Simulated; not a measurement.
LiNbO₃

Input file:

```
crystal:
  lattice:
    - [2.592387264, 1.4967154847, 4.5628211585]
    - [-2.592387264, 1.4967154847, 4.5628211585]
    - [0.0, -2.9934309694, 4.5628211585]
  atoms:
    - { symbol: Li, position: [0.25, 0.25, 0.25] }
    - { symbol: Li, position: [0.75, 0.75, 0.75] }
    - { symbol: Nb, position: [0.0, 0.0, 0.0] }
    - { symbol: Nb, position: [0.5, 0.5, 0.5] }
    - { symbol: O, position: [0.1284835452, 0.3715164548, 0.75] }
    - { symbol: O, position: [0.75, 0.1284835452, 0.3715164548] }
    - { symbol: O, position: [0.3715164548, 0.75, 0.1284835452] }
    - { symbol: O, position: [0.8715164548, 0.6284835452, 0.25] }
    - { symbol: O, position: [0.25, 0.8715164548, 0.6284835452] }
    - { symbol: O, position: [0.6284835452, 0.25, 0.8715164548] }
basis:
  ecutwfc: 500
kpoints:
  mp_grid: { grid: [6, 6, 6] }
hamiltonian:
  xc: r2scan
scf:
  occupations: { method: gaussian, width: 0.05 }
output:
  forces: true
  stress: true
  eigenvalues: true
  write_density: true
  write_potential: true
  elf: true
  volumetric_format: npy
```

Command:

```sh
dft run input.yaml --threads 2 --pin off --max-ram 5120MiB --backend cpu --events-out ev --progress --plain --runs-dir out
```

Below, planes, directions and counts refer to the conventional cell (a = 5.18 Å, b = 5.18 Å, c = 13.69 Å, α = 90.00°, β = 90.00°, γ = 120.00°).

Space group R-3c.

The calculation used DFT r2SCAN, scalar-relativistic, plane waves, PAW.

In a PAW calculation such maps are meaningful between the atoms, not at the nuclei.

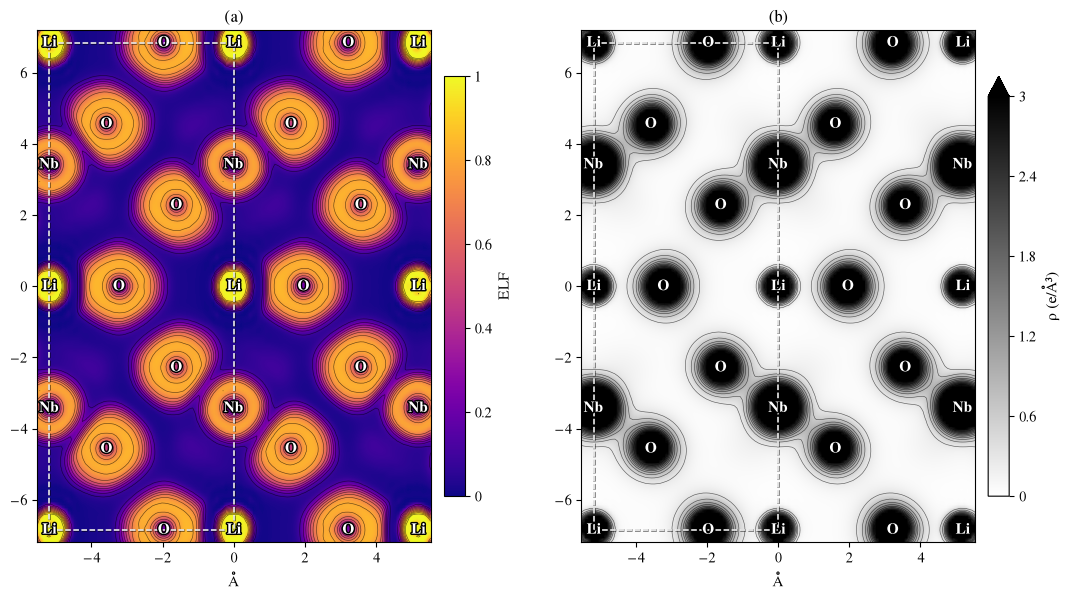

Figure 1. (a) ELF; (b) valence electron density on the (010) plane of the conventional cell.

**Describe what can be read from this map.**

- Atoms in the plane: Li, Nb and O.
- Li–O (1.96 Å): ρ is about 0.36 e/Å³ halfway; the ELF peaks at about 0.85 in the valence shell of O, 0.6 Å from its nucleus, and falls to about 0.05 next to Li (an ionic contact with no shared pair).
- Nb–O (1.98 Å): ρ at the midpoint is about 0.89 e/Å³; the ELF peaks at about 0.80 in the valence shell of O, 0.6 Å from its nucleus, and drops to about 0.25 between the two atoms: no localised pair shows between them.
- Between the atoms the lowest density in this plane is 0.02 e/Å³.
- The features right at Li and Nb lie inside the PAW spheres, where the map follows smoothed inner orbitals and isn't to be read closely.

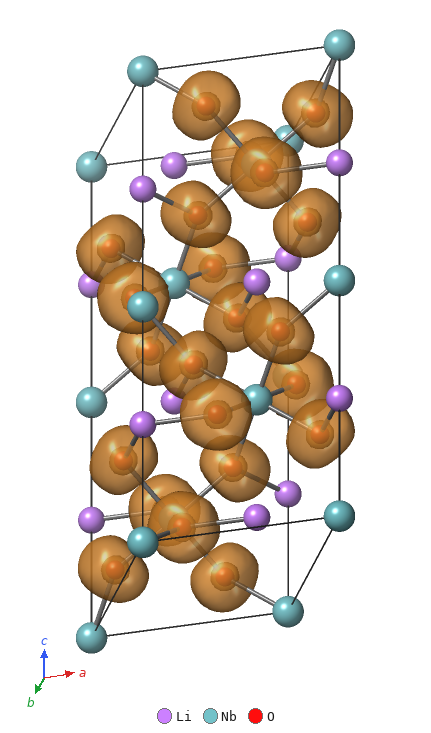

Figure 2. Isosurface of the electron localisation function at 0.7 (orange), seen at an oblique angle. Only the valence region is drawn (cores and ρ < 0.01 e/Å³ removed). Sticks mark near contacts.

**Describe the localisation domains.**

At this value the surface marks out 18 regions wrapped around O (the valence shell of each), counted in one cell of 30 atoms. Any copies at cell faces, edges or corners count once.

**Metal or insulator at this level of theory?**

It is gapped, with a Kohn–Sham gap of 3.0 eV at the computed k-points, an upper bound to the gap of this method.

The r2SCAN single point behind this (10 atoms in its input) took 14 s of wall time on 2 threads of Arm Neoverse V1, with a peak memory of 0.72 GiB. The host was shared, so the time is rough. The program was a development build.
